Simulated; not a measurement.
# WSe2: a failed or faulty run and its cure

System: WSe2 (P1, 6 atoms in the cell).
Method of run 1: DFT, LDA, plane waves, PAW, PAW set soft_1, no spin polarisation.

The structure derives from a Materials Project entry. Some settings of this run were made unusual or wrong on purpose. Text and figures count atoms from 1; the logs count them from 0 in places.

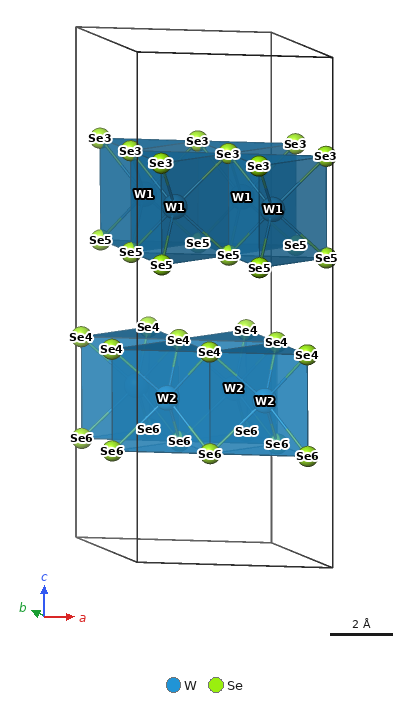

Figure 1. The structure as given in the input (polyhedral view of the 2 × 2 repeat of the cell, with the vacuum cut short, seen slightly off an axis; polyhedra are completed across the faces of the cell; atoms are numbered from 1 in the order of the input). An atom can appear more than once, as a periodic image.

**Input file, run 1**
```yaml
crystal:
  lattice:
    - [3.2486079436, 0.0, 0.0]
    - [-1.6243039718, 2.8133770061, 0.0]
    - [0.0, 0.0, 23.6283233151]
  atoms:
    - { symbol: W, position: [0.4896649608, 0.3333333333, 0.1354666708] }
    - { symbol: W, position: [0.5155558098, 0.6666666667, 0.8645333292] }
    - { symbol: Se, position: [0.1424823563, 0.6666666667, 0.2058884835] }
    - { symbol: Se, position: [0.8458253305, 0.3333333333, 0.935110139] }
    - { symbol: Se, position: [0.1481835732, 0.6666666667, 0.064889861] }
    - { symbol: Se, position: [0.8513550826, 0.3333333333, 0.7941115165] }
basis:
  ecutwfc: 420
  ecutrho_ratio: 2
kpoints:
  mp_grid: { grid: [9, 9, 2] }
hamiltonian:
  xc: lda
  pseudopotentials: { kind: paw, paw: { folder: soft_1 } }
scf:
  occupations: { method: gaussian, width: 0.05 }
  max_iter: 75
output:
  forces: true
  eigenvalues: true
  stress: true
```

Command:
```bash
dft run input.yaml --threads 2 --pin off --max-ram 4096MiB --backend cpu --events-out ev --progress --plain --runs-dir out
```

Hardware: 2 threads of Arm Neoverse N1, 98 GiB of memory available, shared host.

**Output, shortened to warnings, some set-up lines, iterations and results (run 1)**
```
Warning: basis.ecutrho_ratio = 2 (ecutrho = 840 eV) is below the records' recommended 1680 eV
Warning: [file] the record states the generating functional pbe (its physics header spells it `PBE`), which answers neither for hamiltonian.xc's functional nor for the lda family's — results may be inconsistent (PPs are generated against a specific XC)
Warning: [file] the record states the generating functional pbe (its physics header spells it `PBE`), which answers neither for hamiltonian.xc's functional nor for the lda family's — results may be inconsistent (PPs are generated against a specific XC)
Basis set: ecut = 420 eV, 4279 PW (Γ)
Symmetry: 1 space group operations
k-points: 82 of 162 (time reversal used)
Initial density: superposition of atomic densities (neutral atoms: chi_scale 0, normalization atom)
[...]
SCF iter   1: F=—  HF=-41798.749323 eV  |F-HF|=—  |Δ(HF+E_count)|=         —  Δρ=2.51e-2  dr2=2.55e0  ethr=2.74e-3  ⟨swp⟩=1.0  Hψ=25100  notcnv=0
SCF iter   2: F=—  HF=-41798.117836 eV  |F-HF|=—  |Δ(HF+E_count)|=   6.31e-1  Δρ=1.40e-2  dr2=4.77e-1  ethr=2.74e-3  ⟨swp⟩=2.8  Hψ=8293  notcnv=0  defer=52
SCF iter   3: F=—  HF=-41797.986940 eV  |F-HF|=—  |Δ(HF+E_count)|=   1.31e-1  Δρ=5.71e-3  dr2=2.44e-1  ethr=5.19e-4  ⟨swp⟩=3.0  Hψ=7825  notcnv=0  defer=124
SCF iter   4: F=—  HF=-41797.953511 eV  |F-HF|=—  |Δ(HF+E_count)|=   3.34e-2  Δρ=1.82e-3  dr2=9.08e-3  ethr=2.65e-4  ⟨swp⟩=2.7  Hψ=6353  notcnv=0  defer=220
SCF iter   5: F=—  HF=-41797.959288 eV  |F-HF|=—  |Δ(HF+E_count)|=   5.78e-3  Δρ=5.16e-4  dr2=9.63e-4  ethr=9.87e-6  ⟨swp⟩=3.5  Hψ=9969  notcnv=0  defer=138
SCF iter   6: F=—  HF=-41797.961000 eV  |F-HF|=—  |Δ(HF+E_count)|=   1.71e-3  Δρ=2.46e-4  dr2=5.52e-4  ethr=1.05e-6  ⟨swp⟩=3.0  Hψ=7976  notcnv=0  defer=138
SCF iter   7: F=—  HF=-41797.961370 eV  |F-HF|=—  |Δ(HF+E_count)|=   3.71e-4  Δρ=1.03e-4  dr2=7.29e-5  ethr=6.00e-7  ⟨swp⟩=2.0  Hψ=5040  notcnv=0  defer=138
SCF iter   8: F=—  HF=-41797.961403 eV  |F-HF|=—  |Δ(HF+E_count)|=   3.29e-5  Δρ=3.30e-5  dr2=5.37e-6  ethr=7.92e-8  ⟨swp⟩=2.0  Hψ=5016  notcnv=0  defer=138
SCF iter   9: F=—  HF=-41797.961404 eV  |F-HF|=—  |Δ(HF+E_count)|=   1.05e-6  Δρ=7.61e-6  dr2=3.90e-7  ethr=5.83e-9  ⟨swp⟩=2.0  Hψ=5754  notcnv=0  defer=138
SCF iter  10: F=—  HF=-41797.961404 eV  |F-HF|=—  |Δ(HF+E_count)|=   2.04e-7  Δρ=7.05e-6  dr2=4.94e-7  ethr=1.09e-10  ⟨swp⟩=13.0  Hψ=20796  notcnv=0
SCF iter  11: F=-41797.961404 eV  HF=-41797.961404 eV  |F-HF|=7.14e-9  |Δ(HF+E_count)|=   6.80e-8  Δρ=8.50e-7  dr2=2.40e-9  ethr=1.09e-10  ⟨swp⟩=4.0  Hψ=17792  notcnv=0
SCF 1 converged in 11 iterations: F = -41797.961404 eV  dr2 = 2.40e-9
SCF converged after 11 iterations
Free energy (F): -41797.961404 eV
Harris-Foulkes:  -41797.961404 eV  (|F-HF|=7.14e-9)
Internal energy: -41797.961404 eV  (E = F + TS)
E sigma→0 (E₀):  -41797.961404 eV
Fermi energy:    5.212978 eV
--- Per-component energies (eV) ---
  E_band       = -2449.240015
  E_kinetic    = 1297.252777
  E_local      = -89429.464988  (includes V_loc(G=0)·N_el)
  E_nonlocal   = -1439.843039
  E_hartree    = 44532.400886
  E_xc         = -874.377035
  E_vxc        = -829.994263  (∫ρ·V_xc dr)
  E_paw        = -24832.163831  (= ΣΔE_a)
  E_vpaw       = -1111.560197  (= ΣTr[D̂ρ^β])
  E_aug_tail   = -0.430387  (compensation charges beyond the density's cutoff)
  E_ewald      = 28939.228274
  E_core_change = 9.435938  (= ΣΔE_core)
  E_smearing   = -0.000000  (= −TS)
  E_closure    = -0.000000  (closes the sum)
  Σ components = -41797.961404   (vs F -41797.961404, Δ=0.00e0)
--- Forces (eV/Å), atoms counted from 1 ---
  atom   1  W     -0.65652617     0.02566492     0.00159956
  atom   2  W     -0.05750417    -0.03206504    -0.01587561
  atom   3  Se     0.42373704     0.01318209     0.04649489
  atom   4  Se     0.02841598    -0.09175280    -0.21985659
  atom   5  Se     0.32424892     0.08957251     0.21098952
  atom   6  Se    -0.06236804    -0.00461048    -0.02335398
  max |Σ_I F_I| component: 8.81e-6 eV/Å
--- Stress (GPa, compression-positive) ---
        0.509771       0.226835       0.672161
        0.226835       0.699713       0.385519
        0.672161       0.385519       1.241074
  P = ⅓ Tr σ = 0.8169 GPa (8.169 kbar)
settings of this run that can trade accuracy for cost: basis.ecutrho_ratio < 4. Do not mix this run's numbers with those of runs without the same settings; the input reference describes each key
```

**What went wrong, and how is the input to be mended?**

The input was spoiled on purpose: a density cutoff below the usual four times the waves' (`basis.ecutrho_ratio`). The density grid cannot represent the products of the waves. The run converged all the same; its numbers are those of the faulty input and shouldn't be used. Warnings of the run: the cutoff is below the recommended one; the PAW datasets were made with another functional.

A run of the same system that converges differs from this input as follows (lines with − go, lines with + come):
```diff
-  ecutrho_ratio: 2
-  max_iter: 75
```

**Output, shortened to warnings, some set-up lines, iterations and results (run 2)**
```
Warning: [file] the record states the generating functional pbe (its physics header spells it `PBE`), which answers neither for hamiltonian.xc's functional nor for the lda family's — results may be inconsistent (PPs are generated against a specific XC)
Warning: [file] the record states the generating functional pbe (its physics header spells it `PBE`), which answers neither for hamiltonian.xc's functional nor for the lda family's — results may be inconsistent (PPs are generated against a specific XC)
Basis set: ecut = 420 eV, 4279 PW (Γ)
Symmetry: 1 space group operations
k-points: 82 of 162 (time reversal used)
Initial density: superposition of atomic densities (neutral atoms: chi_scale 0, normalization atom)
[...]
SCF iter   1: F=—  HF=-41798.636632 eV  |F-HF|=—  |Δ(HF+E_count)|=         —  Δρ=2.51e-2  dr2=2.55e0  ethr=2.74e-3  ⟨swp⟩=1.0  Hψ=25201  notcnv=0
SCF iter   2: F=—  HF=-41798.021694 eV  |F-HF|=—  |Δ(HF+E_count)|=   6.15e-1  Δρ=1.40e-2  dr2=4.80e-1  ethr=2.74e-3  ⟨swp⟩=2.9  Hψ=7471  notcnv=0  defer=26
SCF iter   3: F=—  HF=-41797.885214 eV  |F-HF|=—  |Δ(HF+E_count)|=   1.36e-1  Δρ=5.63e-3  dr2=2.43e-1  ethr=5.22e-4  ⟨swp⟩=3.0  Hψ=7945  notcnv=0  defer=104
SCF iter   4: F=—  HF=-41797.849825 eV  |F-HF|=—  |Δ(HF+E_count)|=   3.54e-2  Δρ=1.73e-3  dr2=9.49e-3  ethr=2.64e-4  ⟨swp⟩=2.7  Hψ=6405  notcnv=0  defer=220
SCF iter   5: F=—  HF=-41797.848471 eV  |F-HF|=—  |Δ(HF+E_count)|=   1.35e-3  Δρ=5.01e-4  dr2=1.25e-3  ethr=1.03e-5  ⟨swp⟩=3.5  Hψ=9968  notcnv=0  defer=138
SCF iter   6: F=—  HF=-41797.848551 eV  |F-HF|=—  |Δ(HF+E_count)|=   8.02e-5  Δρ=2.63e-4  dr2=6.97e-4  ethr=1.36e-6  ⟨swp⟩=2.8  Hψ=7563  notcnv=0  defer=138
SCF iter   7: F=—  HF=-41797.848549 eV  |F-HF|=—  |Δ(HF+E_count)|=   1.87e-6  Δρ=1.12e-4  dr2=1.36e-4  ethr=7.58e-7  ⟨swp⟩=2.0  Hψ=5039  notcnv=0  defer=138
SCF iter   8: F=—  HF=-41797.848550 eV  |F-HF|=—  |Δ(HF+E_count)|=   1.03e-6  Δρ=4.22e-5  dr2=1.36e-5  ethr=1.48e-7  ⟨swp⟩=2.0  Hψ=4730  notcnv=0  defer=138
SCF iter   9: F=—  HF=-41797.848472 eV  |F-HF|=—  |Δ(HF+E_count)|=   7.88e-5  Δρ=1.10e-5  dr2=1.01e-6  ethr=1.47e-8  ⟨swp⟩=2.0  Hψ=5451  notcnv=0  defer=138
SCF iter  10: F=—  HF=-41797.848472 eV  |F-HF|=—  |Δ(HF+E_count)|=   3.09e-7  Δρ=1.04e-5  dr2=9.77e-7  ethr=1.10e-9  ⟨swp⟩=2.4  Hψ=5917  notcnv=0  defer=138
SCF iter  11: F=-41797.848472 eV  HF=-41797.848472 eV  |F-HF|=5.18e-9  |Δ(HF+E_count)|=   1.14e-7  Δρ=1.98e-6  dr2=1.30e-8  ethr=1.09e-10  ⟨swp⟩=11.4  Hψ=21313  notcnv=0
SCF 1 converged in 11 iterations: F = -41797.848472 eV  dr2 = 1.30e-8
SCF converged after 11 iterations
Free energy (F): -41797.848472 eV
Harris-Foulkes:  -41797.848472 eV  (|F-HF|=5.18e-9)
Internal energy: -41797.848472 eV  (E = F + TS)
E sigma→0 (E₀):  -41797.848472 eV
Fermi energy:    5.212635 eV
--- Per-component energies (eV) ---
  E_band       = -2449.037689
  E_kinetic    = 1297.260527
  E_local      = -89429.891980  (includes V_loc(G=0)·N_el)
  E_nonlocal   = -1439.851013
  E_hartree    = 44532.504408
  E_xc         = -874.379527
  E_vxc        = -829.997509  (∫ρ·V_xc dr)
  E_paw        = -24832.153888  (= ΣΔE_a)
  E_vpaw       = -1111.544367  (= ΣTr[D̂ρ^β])
  E_aug_tail   = -0.001210  (compensation charges beyond the density's cutoff)
  E_ewald      = 28939.228274
  E_core_change = 9.435938  (= ΣΔE_core)
  E_smearing   = -0.000000  (= −TS)
  E_closure    = -0.000000  (closes the sum)
  Σ components = -41797.848472   (vs F -41797.848472, Δ=0.00e0)
--- Forces (eV/Å), atoms counted from 1 ---
  atom   1  W     -0.65642696     0.02563632     0.00171809
  atom   2  W     -0.05765087    -0.03203505    -0.01600225
  atom   3  Se     0.42621692     0.01004718     0.03221819
  atom   4  Se     0.03167056    -0.09510806    -0.22503229
  atom   5  Se     0.32100295     0.09292509     0.21613004
  atom   6  Se    -0.06481706    -0.00146651    -0.00904803
  max |Σ_I F_I| component: 1.63e-5 eV/Å
--- Stress (GPa, compression-positive) ---
        0.021497       0.230331       0.679438
        0.230331       0.217623       0.392386
        0.679438       0.392386       0.694669
  P = ⅓ Tr σ = 0.3113 GPa (3.113 kbar)
```

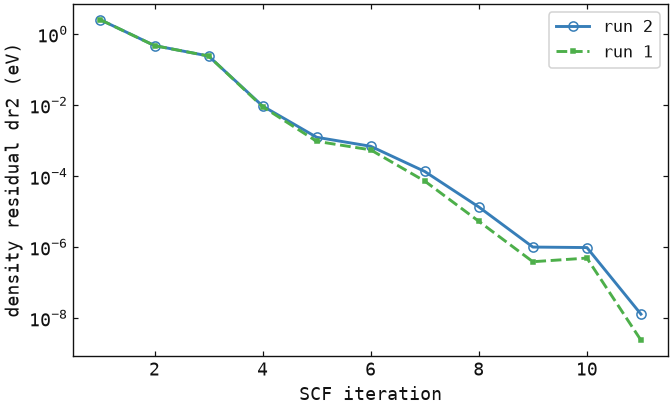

Figure 2. Convergence of the two runs: density residual dr2 against the SCF iteration. Run 2 takes 11 iterations in all, and run 1 takes 11.

**The two runs side by side**

| quantity | run 1 | run 2 |
| --- | --- | --- |
| outcome | converged | converged |
| free energy per atom (eV) | −6966.3269 | −6966.3081 |
| gap on the mesh (eV) | 1.26 | 1.26 |
| pressure (GPa) | 0.82 | 0.31 |
| largest force (eV/Å) | 0.657 | 0.657 |
| SCF iterations | 11 | 11 |
| irreducible k-points | 82 | 82 |
| plane waves at Γ | 4279 | 4279 |
| wall time (shared host) | 1.9 min | 91 s |

The free energy of run 2 is 18.8 meV per atom higher, which comes mainly from the change of cutoff or grids; a solver setting shouldn't move a converged energy. The pressure goes from 0.82 to 0.31 GPa. The number of SCF iterations is the same.

Notes on run 2: Warnings of the run: the PAW datasets were made with another functional. Spin–orbit coupling is left out, which matters for W.
